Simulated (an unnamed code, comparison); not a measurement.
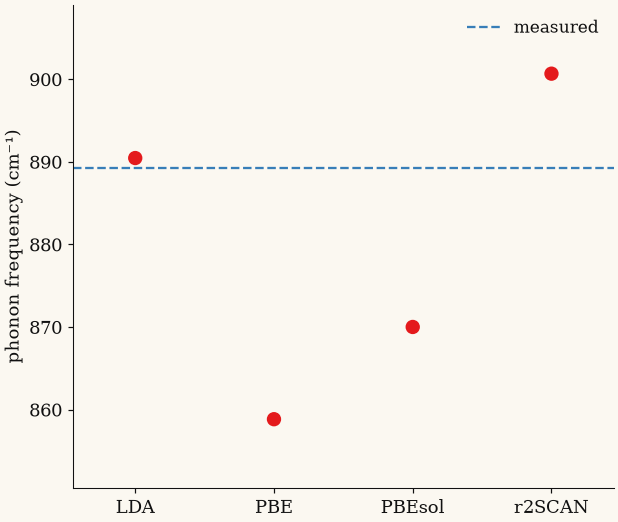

Calculation (unnamed code): density functional and related methods for the ideal system with static nuclei, beside a published experiment.

Cell as given: a = 3.113 Å, b = 3.113 Å, c = 4.981 Å, α = 90.00°, β = 90.00°, γ = 120.00°; 4 atoms.

Figure. Longitudinal (LO) partner of zone-centre mode A1 no. 1: LO level 1 of that symmetry counted upwards, wave vector along the dipole (c) by several levels of theory beside the measured value for AlN (wurtzite), space group P6_3mc (No. 186).

The measurement: Raman spectroscopy, 488 nm laser; thick MOCVD single-crystal film on sapphire with air-pocketed AlN layer.

Settings: LDA: 420 eV, k mesh 9×9×6, own relaxed cell; PBE: 420 eV, k mesh 9×9×6, own relaxed cell; PBEsol: 420 eV, k mesh 9×9×6, own relaxed cell; r2SCAN: 500 eV, k mesh 9×9×6, own relaxed cell.

Where a cell is printed it is the start; the values come from the cell relaxed at the level named.

The measured value is 889 cm⁻¹. Nearest: LDA. From nearest to farthest: LDA 890.5 (+0.1 %); r2SCAN 900.7 (+1.3 %); PBEsol 870.0 (−2.2 %); PBE 858.8 (−3.4 %) (values in cm⁻¹). The measurement lies within the span of the levels.

Keep in mind: about the measurement: 22.5 µm film on sapphire, possible residual strain; about the measurement and the calculation: same longitudinal mode with wave vector along c; 26.66 THz is 889 cm⁻¹, no heavy doping reported; runs made as convergence tests (coarser mesh, lower cutoff, thinner slab) are left out here.

Notes kept with the whole set of runs made for this paper; some concern runs or levels that aren't shown here:
- Warning in the output of PBE, cutoff lowered to 240 eV gamma on 9×9×6: Warning: basis.ecutwfc = 240 eV is below the records' recommended 420 eV, and the density's cutoff is lower with it unless basis.ecutrho_ratio is high enough to keep the records' density cutoff: compare with a run at a higher cutoff
- Warning in the output of PBE, coarse k mesh gamma on 3×3×2: WARN: field response: ε∞ stands inside a basis, on 6×6×4 points; the force constants stand on the 3×3×2 k-mesh, whose period is 8.65 times the interband length at k = (0.0000, 0.0000, 0.0000), direct gap 3.955 eV, under 14: take them and everything formed from them as unconverged, and compare with a denser kpoints.mp_grid
- The levels marked 'coarse k mesh' or 'cutoff lowered' are unconverged on purpose, to show what the saving costs.
- The runs used are flagged as follows: the cutoff lies below the one recommended for the datasets (PBE, cutoff lowered to 240 eV gamma on 9×9×6); the k mesh is coarse for the response to a field (PBE, coarse k mesh gamma on 3×3×2).
- A check of the database entry that serves as start cell says: inner coordinate u about 0.002 short. It is no reference to that extent; relaxed levels don't depend on it.

Time and hardware: 14 of the runs behind this (unnamed code) needed 1.4 s to 3.6 min of wall time each (median 19 s), on 1 to 4 threads of various AMD EPYC, Arm Neoverse and Intel Xeon processors (where recorded). For example: PBEsol cell relaxation (4 atoms), 5 s on one thread; PBE cell relaxation (3 runs, 4 atoms), 1.4 to 23 s each on one thread; PBE+D3(BJ) cell relaxation (4 atoms), 8.7 s on 2 threads; PBEsol phonon run, 55 s on 2 threads; LDA phonon run, 87 s on 2 threads; r2SCAN phonon run, 2.3 min on 2 threads. Launch command of the longest: `dft run input.yaml --threads 1 --pin off --max-ram 2560MiB --backend cpu --events-out ev --progress --plain --runs-dir out`. The times give a sense of scale, and aren't a controlled comparison. Some hosts were shared with other jobs. The unnamed code was a development build.
